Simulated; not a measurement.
# CaMn2As2 (P-3m1): further runs

One crystal, CaMn2As2, is run at these levels: BLYP, PBE; tasks: relaxation of cell and atoms, single point.

All numbers are computed with an electronic-structure code; they aren't measurements. Logs are shortened: lines on timing, memory, paths and dates and some standing lists are left out, and cuts for length are marked.

**1. The structure**

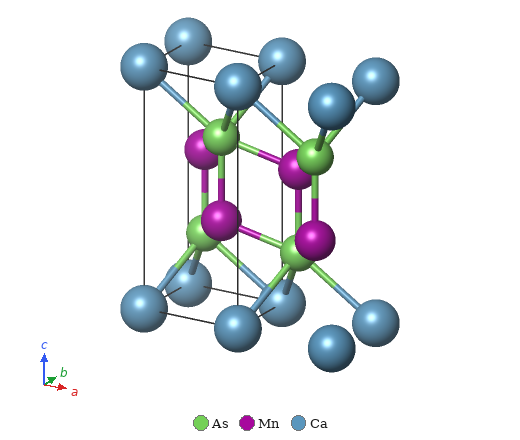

The structure, seen slightly off an axis (arsenic green, manganese purple, calcium blue).

The cell is a database's computed one.

**2. Relaxation of cell and atoms, BLYP, collinear spin, ferromagnetic start**

Input file input.yaml:

```yaml
crystal:
  lattice:
    - [4.0003377127, 0.0, 0.0]
    - [-2.0001688564, 3.4643940829, 0.0]
    - [0.0, 0.0, 6.995535]
  atoms:
    - { symbol: As, position: [0.3333333333, 0.6666666667, 0.270901] }
    - { symbol: As, position: [0.6666666667, 0.3333333333, 0.729099] }
    - { symbol: Mn, position: [0.6666666667, 0.3333333333, 0.384131], spin: 4.0 }
    - { symbol: Mn, position: [0.3333333333, 0.6666666667, 0.615869], spin: 4.0 }
    - { symbol: Ca, position: [0.0, 0.0, 0.0] }
hamiltonian:
  xc: blyp
  pseudopotentials: { kind: paw }
magnetization:
  spin_polarized: true
kpoints:
  mp_grid: { grid: [8, 8, 4] }
scf:
  occupations: { method: fermi_dirac, width: 0.05 }
output:
  forces: true
  stress: true
  write_density: true
  write_potential: true
  elf: true
  volumetric_format: npy
relax:
  f_tol: 0.01
  max_steps: 40
  cell: { stress_tol: 0.05 }
```

Potentials or basis: built-in PAW.

On the command line:

```sh
$ dft run input.yaml --threads 2 --pin off --max-ram 5632MiB --backend cpu --events-out ev --progress --plain --runs-dir out
```

Standard output:

```text
Warning: RAYON_NUM_THREADS=2 ignored (pool sized by the plan → 2); use --threads N
Engine: dft, x86_64-unknown-linux-gnu
Pseudopotentials: kind: paw
Pseudopotential: As, paw, valence charge 15, recommended cutoff 420 eV (normal), As.paw
Pseudopotential: Mn, paw, valence charge 15, recommended cutoff 420 eV (normal), Mn.paw
Pseudopotential: Ca, paw, valence charge 10, recommended cutoff 420 eV (normal), Ca.paw
Functional definition: BLYP
  parameter beta = 0.0042
  parameter a = 0.04918
  parameter b = 0.132
  parameter c = 0.2533
  parameter d = 0.349
  exchange = b88_x(beta = beta)
  correlation = lyp_c(a = a, b = b, c = c, d = d)
Crystal: 5 atoms, lattice volume = 96.949 Å³
Basis set: ecut = 420 eV, 1919 PW (Γ), exchange–correlation on 54×54×96 points (8 copies of the dense FFT grid, shifted against one another)
Bands: 47, of which v1, the nominal top of the filled ones, is band 35 counted from 1 (34 counted from 0)
Symmetry: 12 space group operations
Space group: P-3m1 (ITA 164), of the structure as read, at distance tolerance 4.6e-5 Å
Magnetic group: BNS 164.85 (UNI 1315), of the structure as read, at distance tolerance 4.6e-5 Å
k-points: 35 of 256
Non-local potential: As, projectors of the file, l = 0: 2, l = 1: 2, l = 2: 3, l = 3: 1
Non-local potential: Mn, projectors of the file, l = 0: 3, l = 1: 2, l = 2: 3, l = 3: 1
Non-local potential: Ca, projectors of the file, l = 0: 3, l = 1: 2, l = 2: 2
PAW form: soft (Blöchl's): semilocal exchange-correlation on the pseudo side does not see the compensation charge
PAW frozen core: As, regenerated for the run's functional, and the local potential with it (the file was generated under x = pbe(κ = 0.804, μ = 0.2195149727645171), c = pbe(β = 0.06672455060314922))
PAW frozen core: Mn, regenerated for the run's functional, and the local potential with it (the file was generated under x = pbe(κ = 0.804, μ = 0.2195149727645171), c = pbe(β = 0.06672455060314922))
PAW frozen core: Ca, regenerated for the run's functional, and the local potential with it (the file was generated under x = pbe(κ = 0.804, μ = 0.2195149727645171), c = pbe(β = 0.06672455060314922))
PAW one-centre angular grid: As, 590 points (default); XC on 64 Gauss nodes
PAW one-centre angular grid: Mn, 590 points (default); XC on 64 Gauss nodes
PAW one-centre angular grid: Ca, 110 points (default); XC on 64 Gauss nodes
Initial density: superposition of atomic densities (chi_scale 0.1, normalization cell, long waves kept (reshape's long-wave potential 0.10 eV rms))
Starting moments: Σ|m| = 8 μB on 2 of 5 sites
Initial wavefunctions: pseudopotential atomic-orbital guess
Functional: x = b88, c = lyp
SCF iter   1: F=—  HF=-19369.936980 eV  |F-HF|=—  |Δ(HF+E_count)|=         —  Δρ=2.96e-2 (↑2.87e-2 ↓2.96e-2)  dr2=6.48e0  dr2_m=6.37e-2  M=7.205 μB ∫|m|=7.690 μB  β_m=0.30  ethr=3.10e-3  ⟨swp⟩=8.7  Hψ=14431  notcnv=0  defer=5
Mixer restart at iter 1: flushing history
preconditioner: auto → Kerker (q_TF=auto, 2.584 Å⁻¹)  [metal: Δε(μ)=0.004 eV  Ē_g=6.450 eV  σ=0.050 eV  W_gap=0.02  n_scr=34 (ndim 8)  ℏωp=19.2 eV  f_vac=0.000  D(μ)=7.30/eV (n_scr^D=86)]
spin=Collinear: Kerker preconditioning applied to the charge; magnetization (m = ρ↑ − ρ↓) channel mixes plain (no charge-response kernel on spin).
[... 81 lines left out ...]
SCF iter  10: F=-19370.918793 eV  HF=-19370.918793 eV  |F-HF|=3.64e-12  |Δ(HF+E_count)|=  3.64e-12  Δρ=4.73e-8 (↑3.71e-8 ↓4.73e-8)  dr2=1.10e-11  dr2_m=4.69e-14  M=5.524 μB ∫|m|=6.085 μB  ethr=1.00e-12  ⟨swp⟩=4.0  Hψ=12414  notcnv=0
SCF 5 converged in 10 iterations: F = -19370.918793 eV  dr2 = 1.10e-11
relax step   5: F+E_penalty+E_count = -19370.91879323 eV  Δ(F+E_penalty+E_count) = -1.025e-3 eV  max|allowed force component| = 2.020e-3 eV/Å  Δτ_max = 0.0000 Å  P = +0.029 GPa  Ω = 101.965 Å³  stress off target by 4.20e-2 GPa  SCF on the basis re-selected at this cell (its energy is not comparable with the rows above)  (10 SCF iters)
basis re-selected at this cell: Δ(F+E_penalty+E_count) = -1.025e-3 eV, ΔP = +0.013 GPa vs the last step (what re-selecting the basis moved, of the pressure what is left beyond the Pulay correction that the steps carried, after the strain that the cell walked since its last selection, with what the two solves' SCF thresholds leave and, on support functions, any second-order correction that the steps lacked; it is no measure of the basis error at this ecutwfc). The dense FFT grid was sized anew with the basis: this SCF ran on 30×30×48 points, the steps before it on 27×27×48, so part of this shift can come from that change (see relax.cell in the input reference). This SCF's stress stands 4.20e-2 GPa from its target on what of the cell is left free (relax.cell.stress_tol is 5.00e-2 GPa) and its largest allowed force component is 2.02e-3 eV/Å (relax.f_tol is 1.00e-2 eV/Å): within both
WARN: an SCF from antiferromagnetic starting moments (0.00, 0.00, -4.00, 4.00, 0.00 Bohr magnetons, atom by atom) was not made, by what the run has read of turns of its moments that order reads lower: the deck asks for what bars it, or types moments that do (magnetization.spin_polarized, in the input reference, names some of the keys), or the run goes by scf.lower_state_search: light, the default, which as a rule tries one only behind a close that has lost an order of both signs, or on which an open d or half-filled 4f shell of a PAW file has lost a moment that was set nearer to Hund's than to what is left; or, under a Hubbard U, one that names an f shell that the input leaves bare beside given moments, or a larger moment for a shell of low spin that is given one. standard, with a start from the atoms, tries one behind each close (in a relaxation, ahead of its steps or at their end). To set out from that order, type those moments (crystal.atoms[].spin; where shells were raised to Hund's moment, beside crystal.symmetry.detect: false) under scf.lower_state_search: light. The bands of the close that named these starting moments, or of the one ahead of a search that led to it (under cold or Methfessel-Paxton smearing those of the Gaussian ahead of it) read a cost of -131.29 meV for the turn to them, carried on from a small turn (-131.29 by the pairs of d shells alone)
SCF converged after 10 iterations
Magnetization: 5.5240 μB (37.7620 up, 32.2380 down)
Absolute magnetization: 6.0835 μB (∫|ρ↑−ρ↓|, with the PAW one-centre terms)
Spin contamination: 0.2042 ħ² per cell (⟨S²⟩ above its minimum at these occupations)
Per-site moments (μB) at R_I (Å): [(-0.08610963303404238, 1.0117508842139615), (-0.08610963303404295, 1.0117508842139613), (2.6446056652071386, 1.0117508842139613), (2.6446056652071377, 1.0117508842139615), (0.008516261812055665, 1.251942694692048)]
Free energy (F): -19370.918793 eV
Harris-Foulkes:  -19370.918793 eV  (|F-HF|=3.64e-12)
Internal energy: -19370.884758 eV  (E = F + TS)
E sigma→0 (E₀):  -19370.901775 eV
Entropy (-TS):   -0.034036 eV (-6.807 meV/atom)
Fermi energy:    11.063728 eV
--- Per-component energies (eV) ---
  E_band       = -1130.299921
  E_kinetic    = 1098.037754
  E_local      = -9638.734842  (includes V_loc(G=0)·N_el)
  E_nonlocal   = -791.830963
  E_hartree    = 4509.230923
  E_xc         = -515.519989
  E_vxc        = -609.325497  (∫ρ·V_xc dr)
  E_paw        = -7186.997324  (= ΣΔE_a)
  E_vpaw       = -206.907940  (= ΣTr[D̂ρ^β])
  E_aug_tail   = -0.000006  (compensation charges beyond the density's cutoff)
  E_ewald      = -6845.504083
  E_core_change = 0.433772  (= ΣΔE_core)
  E_smearing   = -0.034036  (= −TS)
  E_closure    = 0.000000  (closes the sum)
  Σ components = -19370.918793   (vs F -19370.918793, Δ=0.00e0)
--- Forces (eV/Å), atoms counted from 1 ---
  atom   1  As     0.00000000     0.00000000    -0.00201960
  atom   2  As    -0.00000000    -0.00000000     0.00201960
  atom   3  Mn    -0.00000000    -0.00000000     0.00125241
  atom   4  Mn     0.00000000     0.00000000    -0.00125241
  atom   5  Ca     0.00000000     0.00000000     0.00000000
  max |Σ_I F_I| component: 1.50e-17 eV/Å
--- Stress (GPa, compression-positive) ---
        0.022402      -0.000000      -0.000000
       -0.000000       0.022402      -0.000000
       -0.000000      -0.000000       0.042040
  P = ⅓ Tr σ = 0.0289 GPa (0.289 kbar)
--- Band table (eV; the first three rows and the last of 70) ---
  k-point 0 ↑: bands = ["-69.1251", "-69.1132", "-38.0437", "-38.0437", "-38.0071", "-38.0071", "-37.8516", "-37.8173", "-30.2159", "-24.2140", "-24.2138", "-24.2138", "-24.2136", "-24.2136", "-24.2129", "-24.2001", "-24.2001", "-24.1998", "-24.1998", "-11.3082", "-11.2747", "-11.2747", "-0.8652", "0.0797", "6.2168", "7.5379", "7.5379", "7.5446", "7.7832", "7.7832", "9.1112", "9.1112", "9.5911", "9.9631", "9.9631", "11.7250", "11.7250", "12.7347", "12.8564", "13.0413", "13.0413", "13.6997", "14.1307", "14.1307", "14.5329", "14.8902", "14.8902"]
  k-point 1 ↑: bands = ["-69.1251", "-69.1132", "-38.0437", "-38.0437", "-38.0071", "-38.0071", "-37.8516", "-37.8173", "-30.2159", "-24.2141", "-24.2138", "-24.2138", "-24.2137", "-24.2137", "-24.2129", "-24.2001", "-24.2001", "-24.1998", "-24.1998", "-11.3084", "-11.2747", "-11.2747", "-0.7706", "-0.0518", "6.3786", "7.4918", "7.4918", "7.5171", "7.8281", "7.8281", "9.1479", "9.1479", "9.5797", "9.9368", "9.9368", "11.6328", "11.8088", "11.8088", "12.7277", "12.7277", "13.7414", "14.1787", "14.1787", "14.2961", "14.4762", "15.2771", "15.2771"]
  k-point 2 ↑: bands = ["-69.1251", "-69.1132", "-38.0437", "-38.0437", "-38.0071", "-38.0071", "-37.8516", "-37.8173", "-30.2159", "-24.2141", "-24.2137", "-24.2137", "-24.2137", "-24.2137", "-24.2128", "-24.2000", "-24.2000", "-24.1999", "-24.1999", "-11.3086", "-11.2747", "-11.2747", "-0.6228", "-0.2353", "6.5652", "7.4559", "7.4559", "7.4673", "7.8628", "7.8628", "9.1864", "9.1864", "9.5686", "9.9094", "9.9094", "11.1837", "11.9556", "11.9556", "12.4084", "12.4084", "13.8219", "14.1851", "14.1851", "14.2983", "15.3998", "15.7847", "15.7847"]
  k-point 34 ↓: bands = ["-66.1950", "-66.1932", "-35.2251", "-35.2202", "-35.1037", "-35.0745", "-35.0667", "-35.0477", "-30.2032", "-24.2324", "-24.2322", "-24.2317", "-24.2315", "-24.2237", "-24.2235", "-24.2186", "-24.2184", "-24.2184", "-24.2181", "-11.3310", "-11.3072", "-11.2926", "0.2070", "0.3178", "6.7361", "6.8428", "7.7026", "7.8267", "8.6947", "8.7072", "10.4595", "10.9265", "11.0702", "11.1495", "11.9356", "12.2337", "12.3248", "12.6907", "12.9037", "13.3366", "14.2917", "14.7129", "15.0796", "15.6937", "16.2061", "16.5713", "16.7894"]
--- Relaxed structure (4 steps of the walk, 4 accepted, 1 SCFs on fresh bases) ---
  F+E_penalty+E_count = -19370.91879323 eV   max|allowed force component| = 2.020e-3 eV/Å   (the final SCF, on the basis selected at the relaxed cell)
  cell:  # Å, volume = 101.9652 Å³
    - [4.07307900953717, 2.939229843326013e-11, -4.839563747238785e-18]
    - [-2.0365395047940402, 3.5273898938656534, 2.419781873589148e-18]
    - [-8.463119868888172e-18, -1.2214401907380699e-28, 7.097016688633541]
  atoms:
    - { symbol: As, position: [0.3333333333333333, 0.6666666666666666, 0.2703493951817288] }
    - { symbol: As, position: [0.6666666666666667, 0.33333333333333326, 0.7296506048182712] }
    - { symbol: Mn, position: [0.6666666666666667, 0.33333333333333326, 0.38405054159670393] }
    - { symbol: Mn, position: [0.3333333333333333, 0.6666666666666666, 0.6159494584032961] }
    - { symbol: Ca, position: [1.3288408271780394e-33, 2.0754389617987603e-34, 1.2398790628428057e-19] }
```

It took 18 s on 2 threads of AMD EPYC 9R45 (Zen 5), shared host; peak memory 0.64 GiB.

What came out:

```
Free energy                            : -19370.9188 eV
Relaxed volume                         : 20.39 Å³/atom
Relaxed cell                           : a = 4.073 Å, b = 4.073 Å, c = 7.097 Å, α = 90.00°, β = 90.00°, γ = 120.00°
Space group after relaxing (to 0.05 Å) : P-3m1 (No. 164)
Energy gained by relaxing              : 9.5 meV/atom
Ionic steps                            : 5
Pressure after relaxing                : 0.0 GPa
Band gap on the k mesh                 : none (metal or under the smearing width)
Net moment                             : 5.52 μB per cell
Absolute moment                        : 6.08 μB per cell
Site moments                           : As -0.09; Mn +2.64; Ca +0.01 μB
```

Forces on the atoms (eV/Å):
```
As   0.000  0.000 -0.002
As   0.000  0.000  0.002
Mn   0.000  0.000  0.001
Mn   0.000  0.000 -0.001
Ca   0.000  0.000  0.000
```

The path:
```tsv
step	energy change (eV)	largest force (eV/Å)	volume (Å³)
1	0.0000	0.1511	96.95
2	-0.0367	0.2575	101.04
3	-0.0463	0.0091	101.77
4	-0.0464	0.0020	101.97
5	-0.0474	0.0020	101.97
```

Final structure:
```
CELL_PARAMETERS angstrom
4.07308 0.00000 0.00000
-2.03654 3.52739 0.00000
0.00000 0.00000 7.09702
ATOMIC_POSITIONS crystal
As 0.33333 0.66667 0.27035
As 0.66667 0.33333 0.72965
Mn 0.66667 0.33333 0.38405
Mn 0.33333 0.66667 0.61595
Ca 0.00000 0.00000 0.00000
```

Levels at points of the mesh, in eV from the Fermi level:
Spin up:
```
             k point  band 36  band 37  band 38  band 39  band 40  band 41
  (0.00, 0.00, 0.00)     0.66     0.66     1.67     1.79     1.98     1.98
 (0.00, 0.00, -0.50)     0.12     0.89     0.89     1.34     1.34     2.76
 (0.00, -0.50, 0.00)    -1.11    -0.96    -0.81    -0.43     0.85     2.51
(0.00, -0.50, -0.50)    -1.11    -1.08    -0.80     0.47     1.18     2.02
```
Spin down:
```
             k point  band 29  band 30  band 31  band 32  band 33  band 34  band 35  band 36
  (0.00, 0.00, 0.00)    -2.34    -2.34    -0.27    -0.27     1.06     1.06     1.10     1.97
 (0.00, 0.00, -0.50)    -2.13    -2.13    -0.11    -0.11     0.88     0.88     1.12     1.45
 (0.00, -0.50, 0.00)    -2.45    -2.12    -0.52    -0.38     0.04     0.73     0.74     1.01
(0.00, -0.50, -0.50)    -2.31    -2.27    -0.42    -0.38     0.04     0.36     0.93     1.08
```

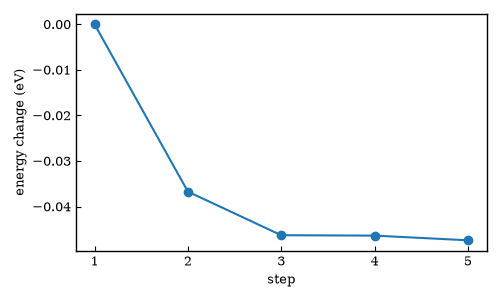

Energy along the run.

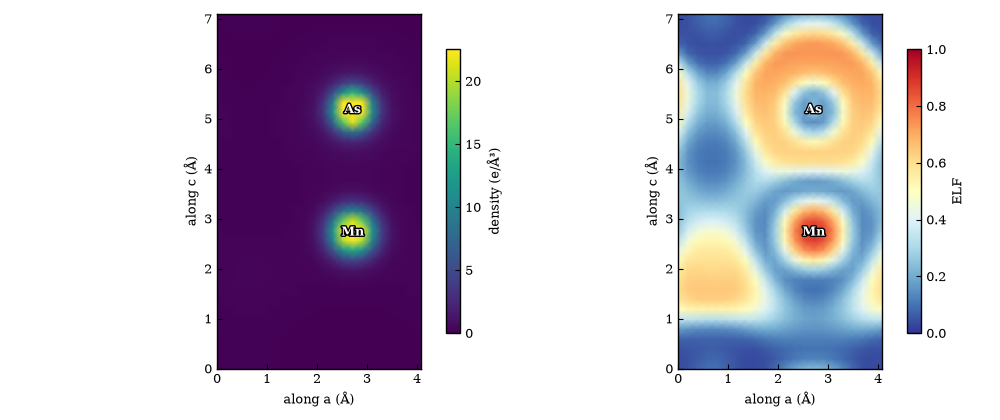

Density (left) and ELF (right) in the ac plane at y = 0.333 (fractional), which holds As and Mn. Only atoms in the plane are labelled; the density scale stops at 22.52 e/Å³. Both are smooth PAW fields of the valence electrons: close to the nuclei they are not physical.

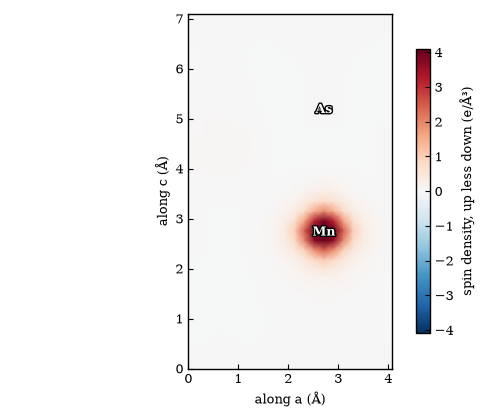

Spin density in the ac plane at y = 0.333 (fractional), which holds As and Mn.

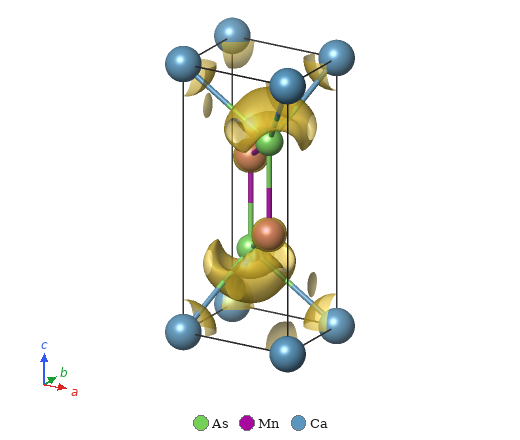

Surface of ELF = 0.68, just under the lower of the main maxima, in one cell; it is cut at the cell's faces.

The highest ELF values outside the cores: 0.74 beside As, off the lines to its neighbours, 1.2 Å from As.

Caveat: the magnetic or orbital state may not be the lowest; the plane-wave basis is chosen anew once the cell has moved, so the energies of steps on either side of that aren't comparable; only a ferromagnetic start was run, and an antiferromagnetic order may lie lower in energy; the PAW data sets come from PBE, with cores solved anew for the run's functional, which leaves a small shift of forces and pressure.

**3. Single point, PBE, collinear spin, ferromagnetic start**

input.yaml, as its differences from that of step 2:

```diff
@@ -12,3 +12,3 @@
 hamiltonian:
-  xc: blyp
+  xc: pbe
   pseudopotentials: { kind: paw }
@@ -19,3 +19,3 @@
 scf:
-  occupations: { method: fermi_dirac, width: 0.05 }
+  occupations: { method: gaussian, width: 0.012 }
 output:
@@ -23,9 +23,2 @@
   stress: true
-  write_density: true
-  write_potential: true
-  elf: true
-  volumetric_format: npy
-relax:
-  f_tol: 0.01
-  max_steps: 40
-  cell: { stress_tol: 0.05 }
+  eigenvalues: true
```

Potentials or basis: built-in PAW.

On the command line:

```sh
$ dft run input.yaml --threads 2 --pin off --max-ram 5632MiB --backend cpu --events-out ev --progress --plain --runs-dir out
```

Wall time 4.5 s (2 threads of AMD EPYC 9R45 (Zen 5), shared host); peak memory 0.63 GiB.

The run converged. Its results:

```
Free energy            : -19329.1272 eV
Pressure               : -0.7 GPa
Largest force          : 0.053 eV/Å
Band gap on the k mesh : none (metal or under the smearing width)
Net moment             : 5.14 μB per cell
Absolute moment        : 5.79 μB per cell
Site moments           : As -0.09; Mn +2.50; Ca -0.01 μB
```

Forces in eV/Å, atoms in the order of the input:
```
As   0.000  0.000  0.053
As   0.000  0.000 -0.053
Mn   0.000  0.000  0.050
Mn   0.000  0.000 -0.050
Ca   0.000  0.000  0.000
```

Stress tensor (GPa, compression positive):
```
-0.85  0.00  0.00
 0.00 -0.85  0.00
 0.00  0.00 -0.54
```

Levels at points of the mesh, in eV from the Fermi level:
Spin up:
| k point | band 35 | band 36 | band 37 | band 38 | band 39 | band 40 | band 41 | band 42 |
| --- | --- | --- | --- | --- | --- | --- | --- | --- |
| (0.00, 0.00, 0.00) | -1.04 | 0.86 | 0.86 | 1.88 | 1.92 | 2.27 | 2.27 | 2.83 |
| (0.00, 0.00, -0.50) | -1.10 | 0.19 | 1.09 | 1.09 | 1.59 | 1.59 | 3.02 | 3.36 |
| (0.00, -0.50, 0.00) | -1.22 | -1.08 | -0.96 | -0.83 | -0.29 | 1.06 | 2.71 | 4.17 |
| (0.00, -0.50, -0.50) | -1.18 | -1.10 | -1.08 | -0.73 | 0.59 | 1.40 | 2.11 | 3.53 |
Spin down:
```
             k point  band 28  band 29  band 30  band 31  band 32  band 33  band 34  band 35  band 36  band 37
  (0.00, 0.00, 0.00)    -2.49    -2.43    -2.43    -0.32    -0.32     1.09     1.10     1.10     2.07     2.30
 (0.00, 0.00, -0.50)    -2.69    -2.22    -2.22    -0.14    -0.14     0.90     0.90     1.12     1.45     1.92
 (0.00, -0.50, 0.00)    -2.99    -2.53    -2.17    -0.70    -0.47     0.00     0.71     0.71     1.03     1.28
(0.00, -0.50, -0.50)    -2.66    -2.38    -2.33    -0.51    -0.51    -0.07     0.33     0.95     1.09     1.36
```

Caveat: the magnetic or orbital state may not be the lowest; only a ferromagnetic start was run, and an antiferromagnetic order may lie lower in energy.
